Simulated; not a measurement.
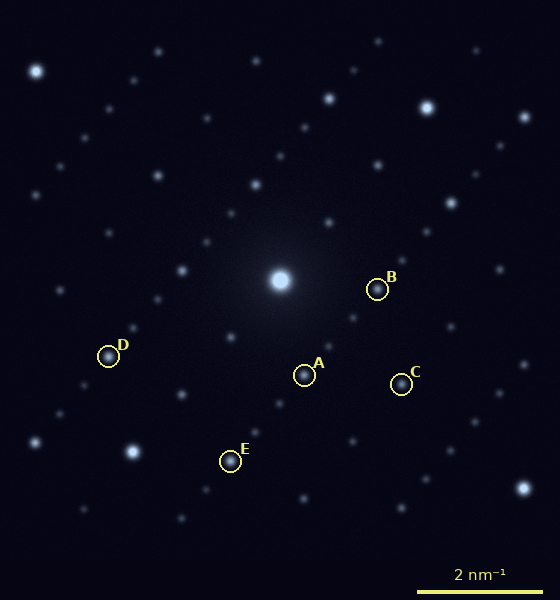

Kinematic zone-axis pattern, calculated for 300 keV electrons with B = 0.3 Å². The zone axis points towards the electron source and the pattern is seen from the source side.

The sample is In2S3, space group I4_1/amd (No. 141), a = 7.76 Å, c = 33.00 Å. Structure: coordinates from a relaxation with DFT PBE, scalar-relativistic, plane waves, PAW.

Spot A is indexed 0 -1 3 and spot B 0 -1 -3.

> What are the indices of the remaining marked spots?

C = A + B = 0 -2 0 (d = 3.879 Å). D = A − 2B = 0 1 9 (d = 3.315 Å). E = 2A − B = 0 -1 9 (d = 3.315 Å).

> Which zone axis is this?

The cross product of A and B is parallel to [100]; every spot obeys hu + kv + lw = 0.

The PBE cell relaxation behind this (40 atoms in its input) took 7.6 min of wall time on 8 threads of Arm Neoverse V2, with a peak memory of 10 GiB. The host was shared, so the time is rough. The program was a development build.
